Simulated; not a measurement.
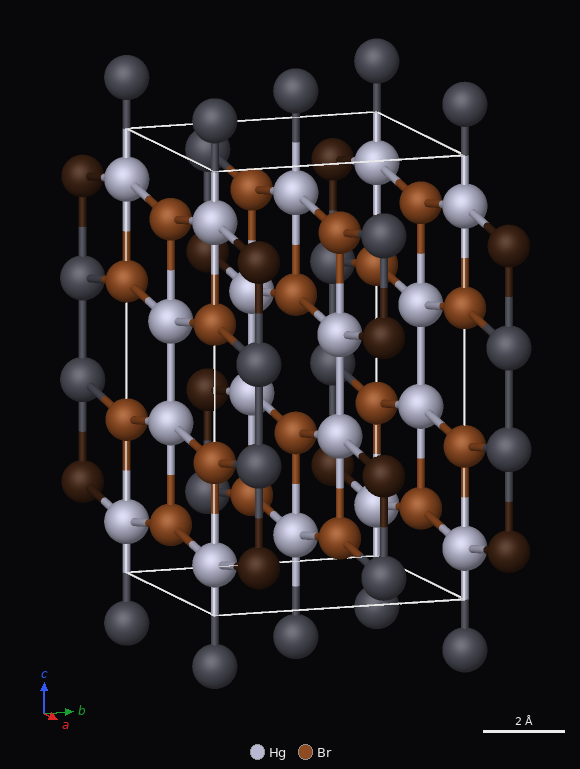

The figure gives a ball-and-stick picture of the atoms, viewed slightly off an axis. The frame is the conventional unit cell; atoms at its boundary are shown with their periodic copies. Bonded atoms from the next cells complete the picture, in fainter colours.

HgBr, space group Fmmm (No. 69), a = 6.382 Å, b = 6.645 Å, c = 11.261 Å, α = 90.00°, β = 90.00°, γ = 90.00°. The cell started as a structure based on an entry of the Crystallography Open Database. The cell was then strained or its atoms displaced on purpose. A calculation with the program used it as input.

This one geometry was computed with an electronic-structure code (DFT, plane waves, PAW) at three levels of theory: PBE, r2SCAN and HSE06.

Question: How does the band gap change with the level of theory?

Answer: PBE: a gap of 1.81 eV, indirect; r2SCAN: a gap of 2.15 eV, indirect; HSE06: a gap of 2.70 eV, indirect.

Question: Collect the results in a table.

Answer:
| level | cutoff (eV) | k-mesh of the run's cell | gap (eV) | pressure (GPa) |
| --- | --- | --- | --- | --- |
| PBE | 420 | 8×8×8 | 1.81 | 2.6 |
| r2SCAN | 500 | 8×8×8 | 2.15 | 1.1 |
| HSE06 | 420 | 6×6×6 | 2.70 | 1.6 |

Gaps are taken on the k-mesh, the band path or extra points of each run.

Wall time of the runs with 4 atoms in the input: PBE single point, 4.8 s; r2SCAN single point, 13 s; HSE06 single point, 4 min. They ran on 4 threads of Arm Neoverse V2. Launch command: `dft run input.yaml --threads 4 --pin off --max-ram 4608MiB --backend cpu --events-out ev --progress --plain --runs-dir out`. This isn't a like-for-like benchmark. The hosts were shared, and the program was a development build.
